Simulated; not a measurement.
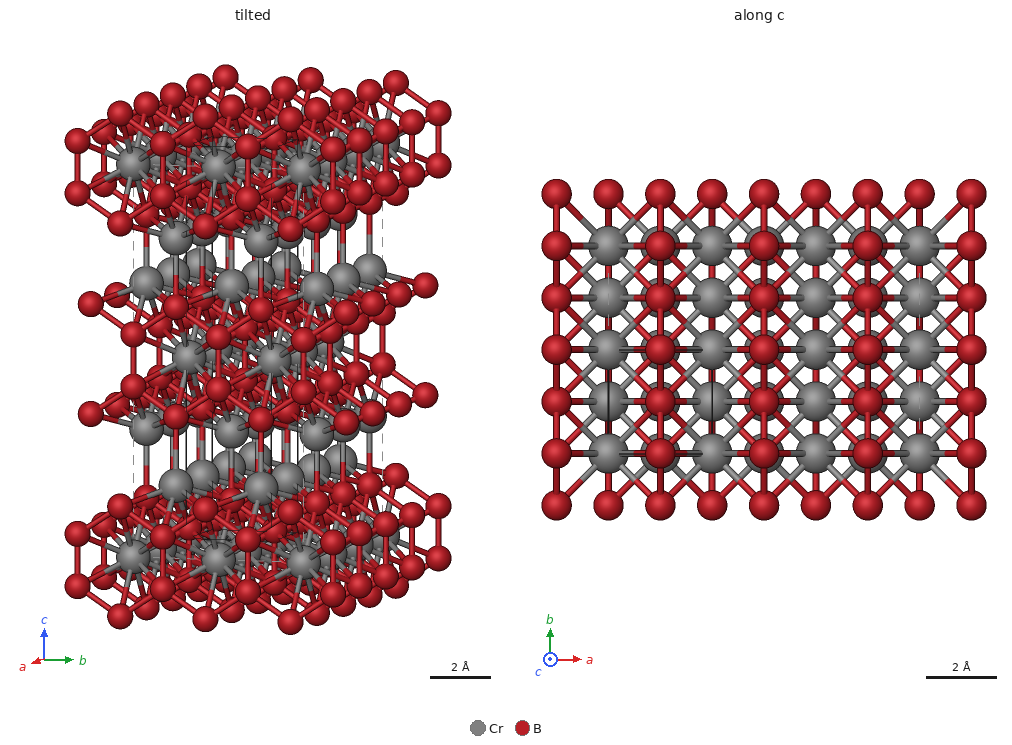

The crystal in a ball-and-stick representation, seen slightly off an axis and along the c axis. A block of 3×2×1 cells is shown, with one conventional unit cell in solid outline. Some atoms of the next cells are drawn as well.

Chemical formula Cr3B4. The atoms follow space group Immm (No. 71); the Bravais lattice is body-centred orthorhombic. Counting shared atoms by their share gives 6 Cr, 8 B, or 14 atoms. Cr takes two kinds of site: 4j with seven B at about 2.2 to 2.3 Å; 2a with twelve B at about 2.3 to 2.4 Å. B takes two kinds of site: 4j with seven Cr and two B (about 2.2 to 2.4 Å to Cr, 1.8 Å to B); 4i with six Cr and three B (about 2.2 to 2.3 Å to Cr, 1.8 Å to B). Some metal-metal contacts may not be counted. The bonds build a three-dimensional framework.

Provenance: a structure based on an entry of the Crystallography Open Database. It was relaxed at fixed volume with the program, DFT PBE, scalar-relativistic, plane waves, PAW.

At this level of theory the cell isn't at rest (stretched, at -15 GPa), so its distances can differ from those at equilibrium, the more so the softer the solid.

Cost: the PBE fixed-volume relaxation behind this (7 atoms in its input) took 80 s of wall time on 4 threads of AMD EPYC 7R43 (Zen 3), with a peak memory of 1.5 GiB. Launch command: `dft run input.yaml --threads 4 --pin off --max-ram 8192MiB --backend cpu --events-out ev --progress --plain --runs-dir out`. The host was shared, so the time is rough. The program was a development build.
